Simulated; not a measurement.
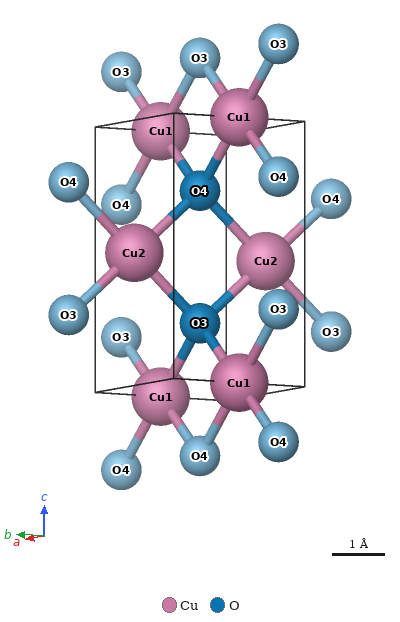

The structure (ball-and-stick view of the cell of the calculation, seen at an oblique angle; neighbours outside the cell are drawn fainter; atoms are numbered from 1 in the order of the input).

**CuO: a changed input and its effect**

System: CuO (4 atoms in the cell).
Method of run 1: DFT PBE, scalar-relativistic, plane waves, PAW, no spin polarisation.

The structure derives from an entry of the Crystallography Open Database. Text and figures count atoms from 1; the logs count them from 0 in places.

## Input, run 1
```yaml
crystal:
  lattice:
    - [2.0814198443, -2.082418997, 0.1629647992]
    - [2.0814198443, 2.082418997, 0.1629647992]
    - [-0.4035310904, 0.0, 5.1352739957]
  atoms:
    - { symbol: Cu, position: [0.0, 0.5, 0.0] }
    - { symbol: Cu, position: [0.5, 0.0, 0.5] }
    - { symbol: O, position: [0.5000828534, 0.4999171466, 0.25] }
    - { symbol: O, position: [0.4999171466, 0.5000828534, 0.75] }
basis:
  ecutwfc: 420
kpoints:
  mp_grid: { grid: [14, 14, 8] }
  band_path:
    path:
      - [[0.0, 0.0, 0.0], [-0.49871544, 0.49871544, 0.0]]
      - [[-0.50128456, -0.49871544, 0.0], [-0.5, -0.5, 0.0], [0.0, 0.0, 0.0], [-0.5, -0.5, 0.5], [-0.50134171, -0.49865829, 0.5]]
      - [[-0.49865829, 0.49865829, 0.5], [0.0, 0.0, 0.5], [0.0, 0.0, 0.0]]
      - [[-0.5, 0.0, 0.5], [0.0, 0.0, 0.0], [-0.5, 0.0, 0.0]]
    npoints: 14
hamiltonian:
  xc: pbe
scf:
  occupations: { method: gaussian, width: 0.1 }
  n_extra_bands: 10
output:
  forces: true
  stress: true
  eigenvalues: true
  populations: true
  dos: { projected: true, de: 0.02, nscf_kmesh: { grid: [21, 21, 12] } }
  bader: true
  write_density: true
  write_potential: true
  elf: true
  volumetric_format: npy
```

Launched with:
```bash
dft run input.yaml --threads 1 --pin off --max-ram 2560MiB --backend cpu --events-out ev --progress --plain --runs-dir out
```

Hardware: 1 thread of Intel Xeon @ 2.50GHz (Skylake/Cascade Lake), 192 GiB of memory available, shared host.

## Output, shortened to warnings, some set-up lines, iterations and results (run 1)
```
Basis set: ecut = 420 eV, 845 PW (Γ), exchange–correlation on 40×40×72 points (8 copies of the dense FFT grid, shifted against one another)
Symmetry: 4 space group operations
k-points: 429 of 1568
Initial density: superposition of atomic densities (neutral atoms: chi_scale 0, normalization atom), corrected by the library's trained network
[...]
SCF iter   1: F=—  HF=-14382.571046 eV  |F-HF|=—  |Δ(HF+E_count)|=         —  Δρ=5.59e-3  dr2=4.53e-3  ethr=1.77e-3  ⟨swp⟩=4.9  Hψ=55079  notcnv=0  defer=173
SCF iter   2: F=—  HF=-14382.570608 eV  |F-HF|=—  |Δ(HF+E_count)|=   4.38e-4  Δρ=1.62e-3  dr2=4.80e-4  ethr=9.07e-6  ⟨swp⟩=2.0  Hψ=25395  notcnv=0  defer=333
SCF iter   3: F=—  HF=-14382.570525 eV  |F-HF|=—  |Δ(HF+E_count)|=   8.23e-5  Δρ=5.90e-4  dr2=9.57e-5  ethr=9.60e-7  ⟨swp⟩=2.0  Hψ=20942  notcnv=0  defer=333
SCF iter   4: F=—  HF=-14382.570382 eV  |F-HF|=—  |Δ(HF+E_count)|=   1.43e-4  Δρ=5.67e-4  dr2=9.12e-5  ethr=1.91e-7  ⟨swp⟩=2.0  Hψ=24339  notcnv=0  defer=333
SCF iter   5: F=—  HF=-14382.570369 eV  |F-HF|=—  |Δ(HF+E_count)|=   1.38e-5  Δρ=2.92e-4  dr2=2.32e-5  ethr=1.82e-7  ⟨swp⟩=1.0  Hψ=13619  notcnv=0  defer=333
SCF iter   6: F=—  HF=-14382.570364 eV  |F-HF|=—  |Δ(HF+E_count)|=   4.26e-6  Δρ=7.96e-5  dr2=1.74e-6  ethr=4.63e-8  ⟨swp⟩=2.2  Hψ=16681  notcnv=0  defer=333
SCF iter   7: F=-14382.570364 eV  HF=-14382.570364 eV  |F-HF|=3.55e-8  |Δ(HF+E_count)|=   2.88e-7  Δρ=1.14e-5  dr2=3.62e-8  ethr=2.00e-10  ⟨swp⟩=9.8  Hψ=105329  notcnv=0
SCF 1 converged in 7 iterations: F = -14382.570364 eV  dr2 = 3.62e-8
NSCF: frozen V_eff on 130 k-points
NSCF: frozen V_eff on 1397 k-points
SCF converged after 7 iterations
Free energy (F): -14382.570364 eV
Harris-Foulkes:  -14382.570364 eV  (|F-HF|=3.55e-8)
Internal energy: -14382.557429 eV  (E = F + TS)
E sigma→0 (E₀):  -14382.563897 eV
Entropy (-TS):   -0.012935 eV (-3.234 meV/atom)
Fermi energy:    10.698316 eV
--- Per-component energies (eV) ---
  E_band       = -934.362158
  E_kinetic    = 941.020136
  E_local      = -10195.967110  (includes V_loc(G=0)·N_el)
  E_nonlocal   = 876.020984
  E_hartree    = 4412.996564
  E_xc         = -323.247780
  E_vxc        = -414.858460  (∫ρ·V_xc dr)
  E_paw        = -3637.432097  (= ΣΔE_a)
  E_vpaw       = -966.555167  (= ΣTr[D̂ρ^β])
  E_aug_tail   = 0.005529  (compensation charges beyond the density's cutoff)
  E_ewald      = -6455.953655
  E_smearing   = -0.012935  (= −TS)
  E_closure    = -0.000000  (closes the sum)
  Σ components = -14382.570364   (vs F -14382.570364, Δ=0.00e0)
--- Forces (eV/Å), atoms counted from 1 ---
  atom   1  Cu     0.00000000     0.00000000     0.00000000
  atom   2  Cu    -0.00000000    -0.00000000    -0.00000000
  atom   3  O     -0.00000000     0.00022686     0.00000000
  atom   4  O      0.00000000    -0.00022686    -0.00000000
  max |Σ_I F_I| component: 1.01e-28 eV/Å
--- Stress (GPa, compression-positive) ---
       -0.019170      -0.000000      -0.000098
       -0.000000       0.022111       0.000000
       -0.000098       0.000000       0.007446
  P = ⅓ Tr σ = 0.0035 GPa (0.035 kbar)
--- Löwdin populations: 4 sites ---
  site symbol       q [e]
     0     Cu     18.0142
     1     Cu     18.0142
     2      O      6.8759
     3      O      6.8759
  spilling = 0.004396 (of n_electrons = 50.000000)
--- Bader charges: 4 sites ---
  site symbol  charge [e]  shift [e]
     0     Cu      0.9730     0.0062
     1     Cu      0.9730     0.0062
     2      O     -0.9730     0.0062
     3      O     -0.9730     0.0062
  estimated error of the sums over rays = 2.4e-4 e
```

The input of run 2 differs as follows (lines with − go, lines with + come):
```diff
-  xc: pbe
+  xc: pbesol
-  write_density: true
-  write_potential: true
-  elf: true
-  volumetric_format: npy
```

Predict how the results change.

The total energies belong to different methods, so their difference says nothing on which is more stable or more accurate. The pressure goes from 0.00 to −7.31 GPa. The functional changes from PBE to PBEsol. Along LDA, PBEsol, PBE and RPBE the binding weakens and the preferred volume grows, so the same cell is under more pressure with the later ones. The number of SCF iterations is the same.

## Output, shortened to warnings, some set-up lines, iterations and results (run 2)
```
Basis set: ecut = 420 eV, 845 PW (Γ), exchange–correlation on 40×40×72 points (8 copies of the dense FFT grid, shifted against one another)
Symmetry: 4 space group operations
k-points: 429 of 1568
Initial density: superposition of atomic densities (neutral atoms: chi_scale 0, normalization atom), corrected by the library's trained network
[...]
SCF iter   1: F=—  HF=-14296.544922 eV  |F-HF|=—  |Δ(HF+E_count)|=         —  Δρ=1.91e-2  dr2=1.13e-1  ethr=1.77e-3  ⟨swp⟩=4.9  Hψ=55130  notcnv=0  defer=185
SCF iter   2: F=—  HF=-14296.573174 eV  |F-HF|=—  |Δ(HF+E_count)|=   2.83e-2  Δρ=2.81e-2  dr2=1.84e-1  ethr=2.27e-4  ⟨swp⟩=2.1  Hψ=31609  notcnv=0  defer=1439
SCF iter   3: F=—  HF=-14296.514642 eV  |F-HF|=—  |Δ(HF+E_count)|=   5.85e-2  Δρ=8.11e-3  dr2=1.60e-2  ethr=2.27e-4  ⟨swp⟩=2.0  Hψ=22728  notcnv=0  defer=1439
SCF iter   4: F=—  HF=-14296.510760 eV  |F-HF|=—  |Δ(HF+E_count)|=   3.88e-3  Δρ=2.18e-3  dr2=1.47e-3  ethr=3.20e-5  ⟨swp⟩=2.2  Hψ=20053  notcnv=0  defer=1439
SCF iter   5: F=—  HF=-14296.510547 eV  |F-HF|=—  |Δ(HF+E_count)|=   2.13e-4  Δρ=5.48e-4  dr2=8.52e-5  ethr=2.93e-6  ⟨swp⟩=1.2  Hψ=14906  notcnv=0  defer=1423
SCF iter   6: F=—  HF=-14296.510400 eV  |F-HF|=—  |Δ(HF+E_count)|=   1.47e-4  Δρ=3.46e-5  dr2=3.02e-7  ethr=1.70e-7  ⟨swp⟩=2.0  Hψ=17166  notcnv=0  defer=1413
SCF iter   7: F=-14296.510400 eV  HF=-14296.510400 eV  |F-HF|=6.22e-8  |Δ(HF+E_count)|=   1.21e-7  Δρ=1.40e-5  dr2=6.14e-8  ethr=2.00e-10  ⟨swp⟩=8.1  Hψ=73922  notcnv=0
SCF 1 converged in 7 iterations: F = -14296.510400 eV  dr2 = 6.14e-8
NSCF: frozen V_eff on 130 k-points
NSCF: frozen V_eff on 1397 k-points
SCF converged after 7 iterations
Free energy (F): -14296.510400 eV
Harris-Foulkes:  -14296.510400 eV  (|F-HF|=6.22e-8)
Internal energy: -14296.497533 eV  (E = F + TS)
E sigma→0 (E₀):  -14296.503966 eV
Entropy (-TS):   -0.012867 eV (-3.217 meV/atom)
Fermi energy:    10.519984 eV
--- Per-component energies (eV) ---
  E_band       = -939.316841
  E_kinetic    = 939.246451
  E_local      = -10191.298183  (includes V_loc(G=0)·N_el)
  E_nonlocal   = 880.191235
  E_hartree    = 4403.511890
  E_xc         = -319.701350
  E_vxc        = -412.427739  (∫ρ·V_xc dr)
  E_paw        = -3552.982353  (= ΣΔE_a)
  E_vpaw       = -962.078196  (= ΣTr[D̂ρ^β])
  E_aug_tail   = 0.005453  (compensation charges beyond the density's cutoff)
  E_ewald      = -6455.953655
  E_core_change = 0.482980  (= ΣΔE_core)
  E_smearing   = -0.012867  (= −TS)
  E_closure    = 0.000000  (closes the sum)
  Σ components = -14296.510400   (vs F -14296.510400, Δ=0.00e0)
--- Forces (eV/Å), atoms counted from 1 ---
  atom   1  Cu     0.00000000     0.00000000     0.00000000
  atom   2  Cu     0.00000000     0.00000000     0.00000000
  atom   3  O     -0.00000000     0.00039212     0.00000000
  atom   4  O      0.00000000    -0.00039212    -0.00000000
  max |Σ_I F_I| component: 1.01e-28 eV/Å
--- Stress (GPa, compression-positive) ---
       -6.709074      -0.000000       0.149726
       -0.000000      -6.639191      -0.000000
        0.149726      -0.000000      -8.569656
  P = ⅓ Tr σ = -7.3060 GPa (-73.060 kbar)
--- Löwdin populations: 4 sites ---
  site symbol       q [e]
     0     Cu     18.0258
     1     Cu     18.0258
     2      O      6.8600
     3      O      6.8600
  spilling = 0.004571 (of n_electrons = 50.000000)
--- Bader charges: 4 sites ---
  site symbol  charge [e]  shift [e]
     0     Cu      0.9599     0.0063
     1     Cu      0.9599     0.0063
     2      O     -0.9599     0.0063
     3      O     -0.9599     0.0063
  estimated error of the sums over rays = 2.4e-4 e
```

## The two runs side by side

| quantity | run 1 | run 2 |
| --- | --- | --- |
| outcome | converged | converged |
| free energy per atom (eV) | −3595.6426 | −3574.1276 |
| energy per atom, smearing taken to zero (eV) | −3595.6410 | −3574.1260 |
| gap on the mesh (eV) | 0.00 | 0.00 |
| pressure (GPa) | 0.00 | −7.31 |
| largest force (eV/Å) | 0.000 | 0.000 |
| SCF iterations | 7 | 7 |
| irreducible k-points | 429 | 429 |
| plane waves at Γ | 845 | 845 |
| wall time (shared host) | 3.1 min | 2.9 min |

For both runs: The run has no spin polarisation, so a magnetic state may lie lower. For run 2: The cell is under a tension of 7.3 GPa at this level, so it is not at its volume of zero pressure.
